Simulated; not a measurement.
# Geometry relaxation of Al8N8O (part 1 of 5)

System: Al8N8O (slab, 17 atoms in the cell).
Method: DFT r2SCAN, scalar-relativistic, plane waves, PAW, spin-polarised.

The structure derives from an entry of the Crystallography Open Database. The input holds or restrains some coordinates. It belongs to a series of runs on one base structure; here: O put at a top N site. Figures and captions count atoms from 1; the log counts them from 0 in places.

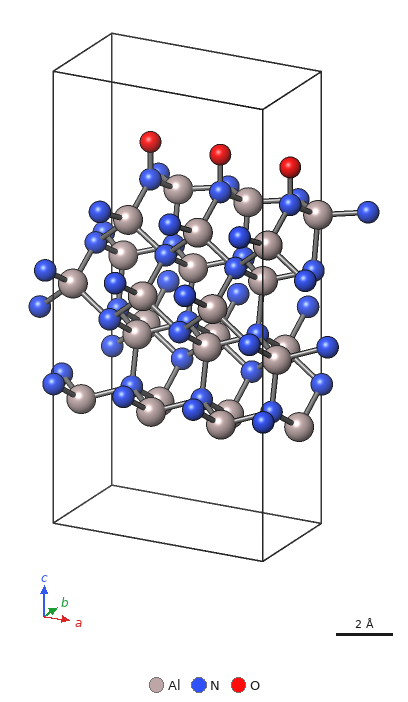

*The starting structure (ball-and-stick view of the 3 × 1 repeat of the cell, with the vacuum cut short, seen slightly off an axis; bonded neighbours outside the cell are drawn too). An atom can appear more than once, as a periodic image.*

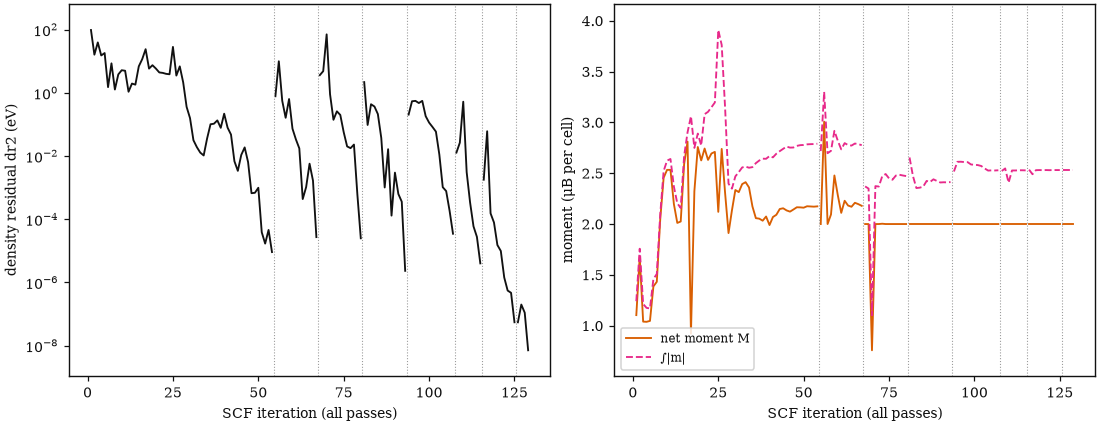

*Convergence of the self-consistent field: density residual dr2 and magnetic moment against the SCF iteration. Dotted lines part the SCF passes that the log prints in full.*

The net moment goes from 1.1 to 2.0 μB per cell, with excursions between 0.8 and 3.0 on the way.

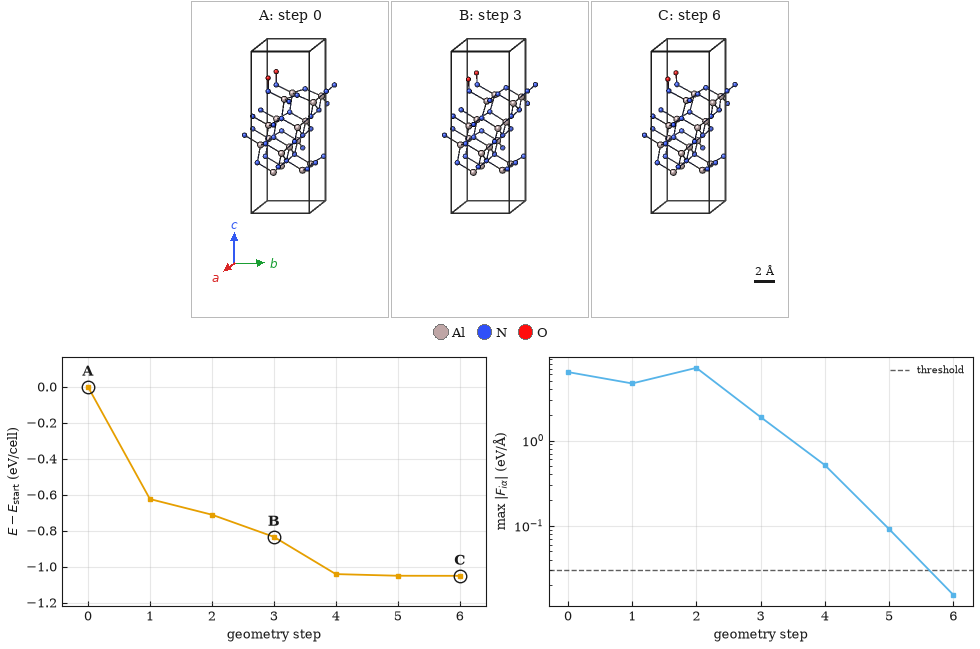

*Frames of the restrained relaxation (ball-and-stick view of the 2 × 1 repeat of the cell, with the vacuum cut short (origin shifted), with bonded neighbours outside it, seen slightly off an axis) above the curves, on which the letters mark them (the first geometry is step 0 here and step 1 in the log).*

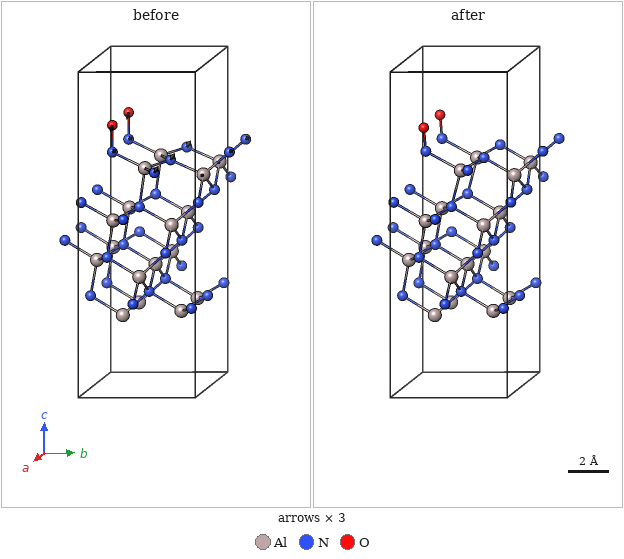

*Before (left) and after (right) the restrained relaxation, at one scale (ball-and-stick view of the 2 × 1 repeat of the cell, with the vacuum cut short (origin shifted), with bonded neighbours outside it, seen slightly off an axis). The black arrows give the displacements, magnified 3 times.*

The largest move is that of Al14, 0.23 Å. Largest moves by element: Al 0.23 Å, N 0.14 Å, O 0.13 Å. The cell stays as it was. Distances before and after: Al14–N16 1.836 → 2.020 Å, N16–O17 1.380 → 1.211 Å, Al13–N16 1.827 → 1.976 Å, N11–Al14 2.024 → 1.946 Å. Among the angles that change: N11–Al14–N15 98.6° → 108.4°, Al13–N15–Al14 116.4° → 107.1°, N15–Al14–N16 115.6° → 107.7°. The energy falls by 1.051 eV per cell of the calculation in 6 geometry steps. The largest force component left free by the constraints goes from 6.4 to 0.015 eV/Å. (Atoms are counted from 1 in the order of the input.)

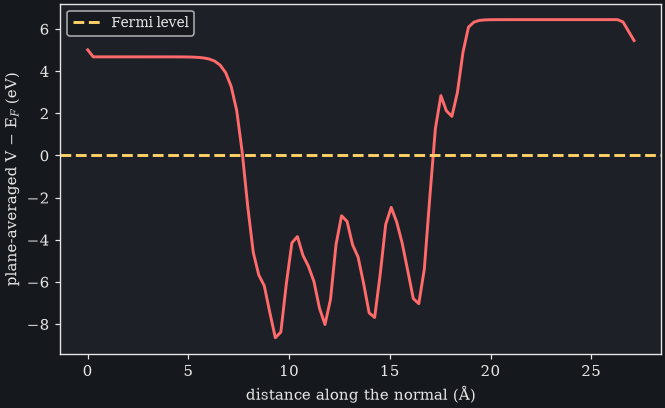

*Plane average of the electrostatic potential energy of an electron across the cell, from the Fermi level.*

The vacuum level lies 6.44 eV above the Fermi level on the upper side and 4.67 eV on the lower.

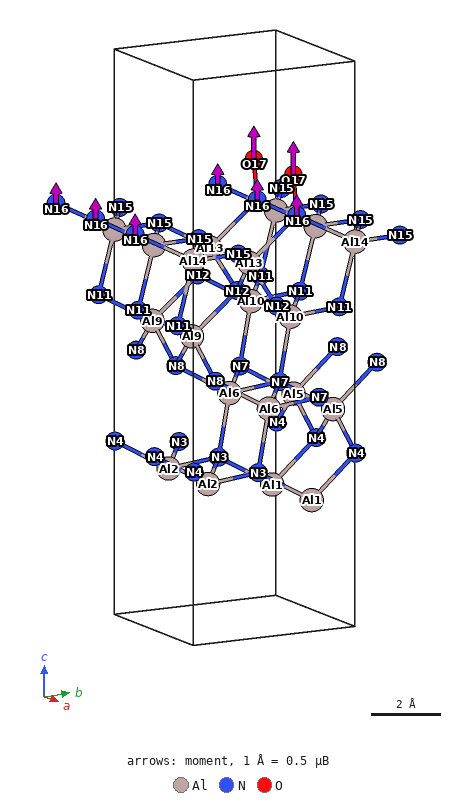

*Magnetic moments of the sites as pink arrows (ball-and-stick view of the 2 × 1 repeat of the cell, with the vacuum cut short, seen slightly off an axis; bonded neighbours outside the cell are drawn too; atoms are numbered from 1 in the order of the input); small moments hardly show. The run is collinear, so the axis drawn is arbitrary.*

Site moments: O17 (0.50 μB); N16 (0.31 μB). They are counted near the atoms and needn't add up to the moment of the cell.

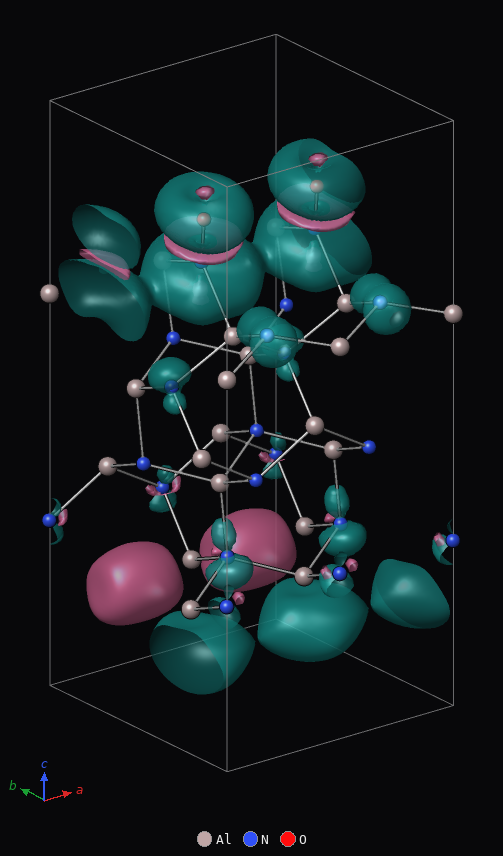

*Isosurfaces of the spin density (up minus down) at +0.015 (teal) and −0.015 e/Å³ (pink), seen at an oblique angle. Sticks mark near contacts.*

The cell of the calculation (17 atoms) carries 2.0 μB net. In a PAW calculation such maps are meaningful between the atoms, not at the nuclei.

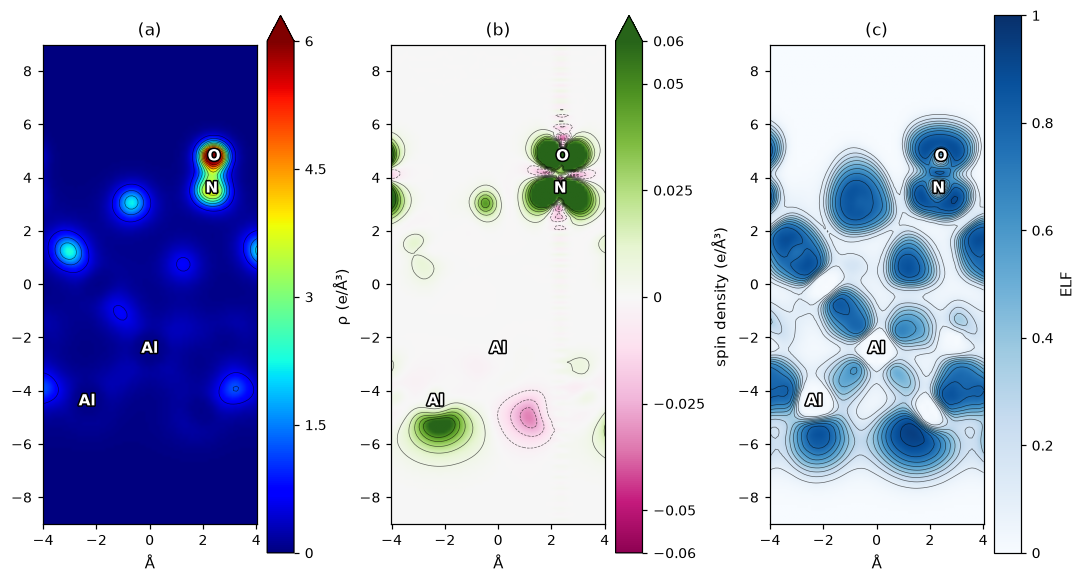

*(a) valence pseudo-density; (b) spin density (up minus down); (c) ELF on the (110) plane of the calculation cell, a cut from vacuum to vacuum.*

The section cuts through Al, N and O sites. N–O (1.21 Å): ρ at the midpoint is about 3.6 e/Å³; the ELF peaks at about 0.85 between the atoms (inside overlapping PAW spheres, so only a guide); a double or triple bond. The density dies away to nearly zero in the vacuum. The cell of the calculation (17 atoms) carries 2.0 μB net.

The input that produced these results follows, with the program's output.

Input:
```yaml
crystal:
  lattice:
    - [3.1066653462, 0.0, 0.0]
    - [-1.5533326731, 5.6588905222, 0.0]
    - [0.0, 0.0, 27.3985055174]
  atoms:
    - { symbol: Al, position: [0.8812022549, 0.7624045098, 0.3102358994] }
    - { symbol: Al, position: [0.1500390224, 0.3000780449, 0.324634023] }
    - { symbol: "N", position: [0.7335254244, 0.4670508488, 0.3432030695] }
    - { symbol: "N", position: [0.002362192, 0.0047243839, 0.3576011932] }
    - { symbol: Al, position: [0.4942228604, 0.9884457207, 0.3966246411] }
    - { symbol: Al, position: [0.763059628, 0.5261192559, 0.4110227647] }
    - { symbol: "N", position: [0.3465460298, 0.6930920597, 0.4295918113] }
    - { symbol: "N", position: [0.6153827974, 0.2307655949, 0.4439899349] }
    - { symbol: Al, position: [0.10533182, 0.2106752594, 0.4844880024] }
    - { symbol: Al, position: [0.3748674851, 0.7497677032, 0.4995107481] }
    - { symbol: "N", position: [0.9576319056, 0.9152972193, 0.5148531471] }
    - { symbol: "N", position: [0.2276228734, 0.4553327393, 0.5295095667] }
    - { symbol: Al, position: [0.7135742102, 0.4272403535, 0.5697691] }
    - { symbol: Al, position: [0.9824514662, 0.9649829678, 0.5880257413] }
    - { symbol: "N", position: [0.5633137139, 0.1267107453, 0.5933641828] }
    - { symbol: "N", position: [0.8331436314, 0.6668418873, 0.6144818855] }
    - { symbol: O, position: [0.8331436314, 0.6668418873, 0.6648495962], spin: 2.0 }
basis:
  ecutwfc: 500
kpoints:
  mp_grid: { grid: [9, 5, 1] }
hamiltonian:
  xc: r2scan
scf:
  occupations: { method: gaussian, width: 0.05 }
output:
  forces: true
  eigenvalues: true
  populations: true
  write_density: true
  write_potential: true
  elf: true
  volumetric_format: npy
magnetization:
  spin_polarized: true
relax:
  adjacent_minimum: "off"
  f_tol: 0.03
  max_steps: 70
  constraints: [{ sites: [0, 1, 2, 3, 4, 5, 6, 7] }]
efield:
  axis: 3
  dipole_correction: true
  ramp_width: 0.04
```

Launched with:
```bash
dft run input.yaml --threads 2 --pin off --max-ram 5120MiB --backend cpu --events-out ev --progress --plain --runs-dir out
```

The program's output:
```
Engine: dft, x86_64-unknown-linux-gnu
Pseudopotentials: kind: paw
Pseudopotential: Al, paw, valence charge 3, recommended cutoff 500 eV (meta_gga), Al.paw
Pseudopotential: N, paw, valence charge 5, recommended cutoff 500 eV (meta_gga), N.paw
Pseudopotential: O, paw, valence charge 6, recommended cutoff 500 eV (meta_gga), O.paw
Functional definition: r2SCAN
  parameter k0 = 0.174
  parameter k1 = 0.065
  parameter a1 = 4.9479
  exchange = r2scan_x(k0 = k0, k1 = k1, a1 = a1)
  correlation = r2scan_c
Crystal: 17 atoms, lattice volume = 481.673 Å³
Basis set: ecut = 500 eV, 12323 PW (Γ), exchange–correlation on 96×180×800 points (64 copies of the dense FFT grid, shifted against one another)
Bands: 53, of which v1, the nominal top of the filled ones, is band 35 counted from 1 (34 counted from 0)
Symmetry: 1 space group operations
k-points: 23 of 45 (time reversal used)
Non-local potential: Al, projectors of the file, l = 0: 2, l = 1: 2, l = 2: 1
Non-local potential: N, projectors of the file, l = 0: 2, l = 1: 2, l = 2: 1
Non-local potential: O, projectors of the file, l = 0: 2, l = 1: 2, l = 2: 1
PAW form: soft (Blöchl's): semilocal exchange-correlation on the pseudo side does not see the compensation charge
PAW frozen core: Al, regenerated for the run's functional (the file was generated under x = pbe(κ = 0.804, μ = 0.2195149727645171), c = pbe(β = 0.06672455060314922))
PAW frozen core: N, regenerated for the run's functional (the file was generated under x = pbe(κ = 0.804, μ = 0.2195149727645171), c = pbe(β = 0.06672455060314922))
PAW frozen core: O, regenerated for the run's functional (the file was generated under x = pbe(κ = 0.804, μ = 0.2195149727645171), c = pbe(β = 0.06672455060314922))
PAW one-centre angular grid: Al, 302 points (default); XC on 160 Gauss nodes
PAW one-centre angular grid: N, 302 points (default); XC on 160 Gauss nodes
PAW one-centre angular grid: O, 302 points (default); XC on 160 Gauss nodes
Initial density: superposition of atomic densities (neutral atoms: chi_scale 0, normalization atom)
Starting moments: Σ|m| = 2 μB on 1 of 17 sites
Initial wavefunctions: pseudopotential atomic-orbital guess
Functional: x = r2scan, c = r2scan; τ floored in thin density (d = 2e-4 eV/Å³)
```

Cost: the r2SCAN relaxation behind this (17 atoms in its input) needed 15 min of wall time on 2 threads of Intel Xeon 6975P-C (Granite Rapids), with a peak memory of 2.6 GiB. The host was shared, so the time is rough. The program was a development build.
